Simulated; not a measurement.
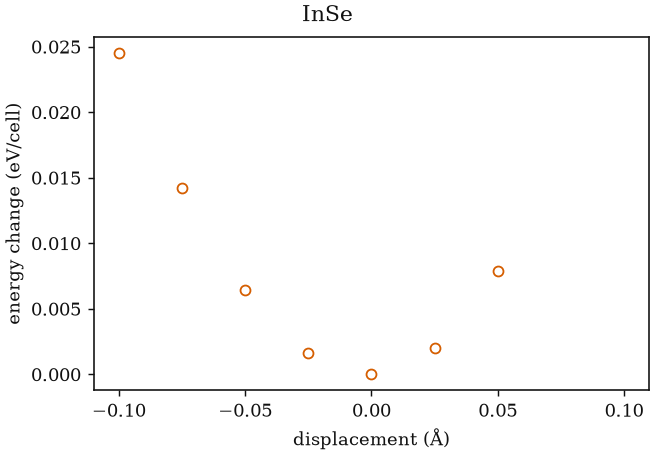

The picture above shows the energy change against displacement for InSe, space group R3m (No. 160).

Starting cell:
```
CELL_PARAMETERS angstrom
2.00000 1.15470 8.31667
-2.00000 1.15470 8.31667
0.00000 -2.30940 8.31667
ATOMIC_POSITIONS crystal
In 0.00000 0.00000 0.00000
In 0.11220 0.11220 0.11220
Se 0.61550 0.61550 0.61550
Se 0.83000 0.83000 0.83000
```

Method: one atom of a crystal moved along a line, all else fixed, by plane-wave density functional theory with PAW datasets, free energies less that of the undisturbed cell; scalar-relativistic. Level: PBEsol, no spin polarisation.

```csv
setting,value
wave cutoff,420 eV
k mesh,12×12×12
occupations,Gaussian
smearing width,0.03 eV
k shift,"(0, 0, 0) (mesh steps)"
start,as given
moved atom,4
direction,"(-0.7581, -0.4377, -0.4835) (Cartesian unit vector)"
```

The points at displacement 0.0750 Å, 0.0875 Å and 0.1000 Å are left out of the plot. What values does the calculation give there?

```
displacement (Å)  energy change (eV/cell)
          0.0750                   0.0181
          0.0875                   0.0250
          0.1000                   0.0332
```

Caveats: reference crystal is not relaxed.

Timing: 9 of the runs behind this (PBEsol single point; inputs of 4 atoms) took 20 to 21 s of wall time each (median 21 s), on 2 threads of AMD EPYC 9R45 (Zen 5). Launch command: `dft run input.yaml --threads 2 --pin off --max-ram 5120MiB --backend cpu --events-out ev --progress --plain --runs-dir out`. The hosts were shared, so the times are rough. The program was a development build.
